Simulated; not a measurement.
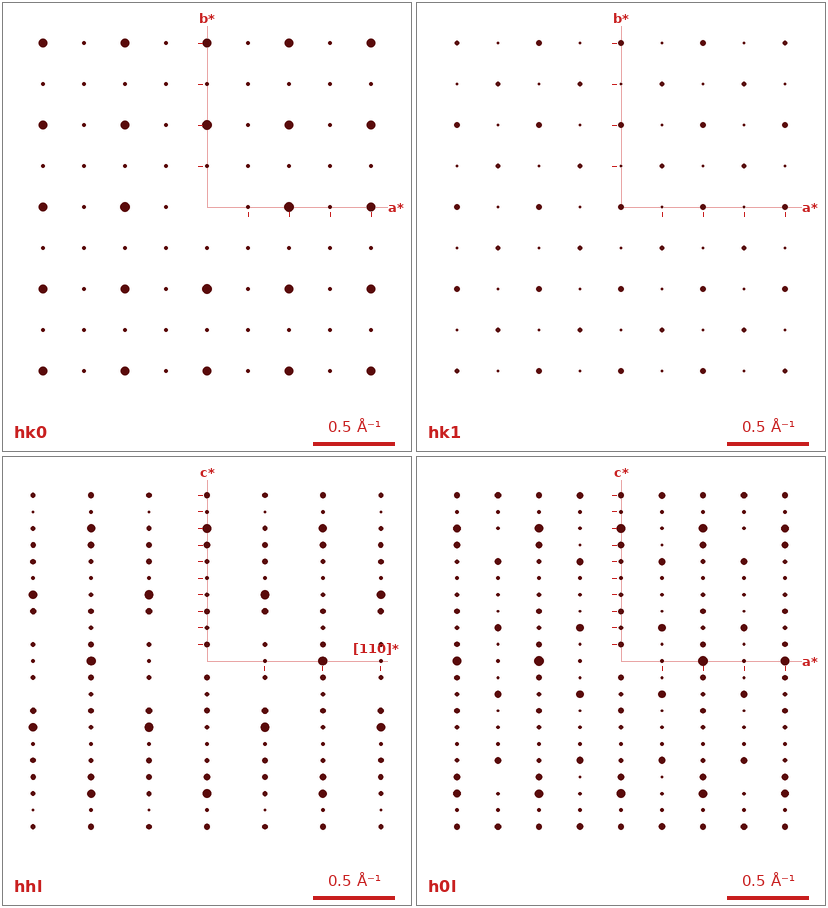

Four undistorted layers of reciprocal space, calculated for a single crystal (neutrons, kinematic |F|², B = 0.5 Å²). Tick marks count the reciprocal lattice steps of the conventional cell along each axis.

Read the reciprocal cell and give the direct cell.

Answer. a* = 0.256, b* = 0.256, c* = 0.103 Å⁻¹; the cell is tetragonal with a = 3.91 Å, c = 9.68 Å.

Which reflection conditions do the layers show?

Answer. Reflections are present only under these conditions. hkl: no condition; hk0: no condition; h0l: no condition; hhl: no condition; h00: no condition; 00l: no condition. The lattice is primitive (P). A few very weak reflections are below the display threshold.

Which space groups fit?

Answer. The intensities have Laue symmetry 4/mmm (the hk0 layer shows 4mm, hk1 shows 4mm). With these conditions the candidates are P422 (No. 89), P4mm (No. 99), P-42m (No. 111), P-4m2 (No. 115), P4/mmm (No. 123). Diffraction geometry alone does not choose among them; the structure has P4/mmm. The compound is YBi2IO4. Structure: the geometry relaxed with DFT, PAW plane waves, r2scan.

Cost: the run behind this (8 atoms in its input) took 1.7 min of wall time on 2 threads (processor not recorded). The command was `dft run input.yaml --threads 2 --pin off --max-ram 3584MiB --backend cpu --events-out ev --progress --plain --runs-dir out`. The program was a development build.
